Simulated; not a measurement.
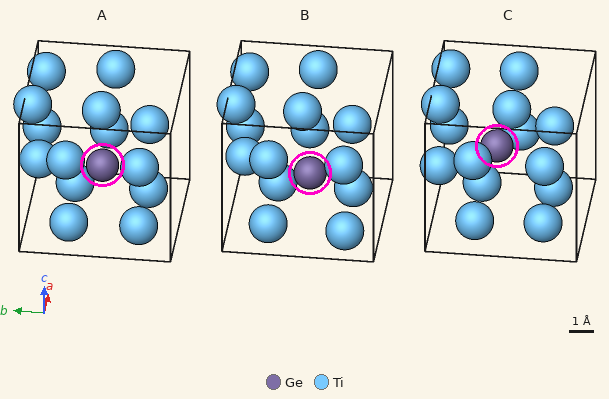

3 geometries from a converged minimum-energy path of a defect cell of composition Ti$_{14}$Ge (15 atoms in the cell), shuffled. Style: spheres-only. Shown: the simulation cell (origin moved), from a free direction. The moving atom is ringed, with any periodic copies.

Computed with DFT PBE, scalar-relativistic, plane waves, PAW. Settings: plane-wave cutoff 420 eV; k-point mesh 4 × 4 × 4; Gaussian smearing 0.1 eV; 5 movable images; climbing image.

Which of them lies highest in energy?

C. In order along the path, whose images run from 0 to 6: B (image 0, 0.00 eV), A (image 1, +0.33 eV), C (image 3, +1.51 eV). The Ge atom travels furthest, 2.76 Å from end to end, along [1 1 1], on a straight line. At the highest image its nearest neighbour (Ti) is 2.60 Å away, against 2.75 Å at the start, and the surrounding atoms stand up to 0.24 Å off the mean of their end positions.

Limits of the set-up: the periodic images lie only 6.5 Å apart, so the values are limited by the cell's size.

Cost: a run of the PBE path search behind this (15 atoms in its input) took 14 min (wall time) on 4 threads of Intel Xeon Platinum 8488C (Sapphire Rapids), with a peak memory of 4.1 GiB. The host was shared, so the time is rough. The program was a development build.
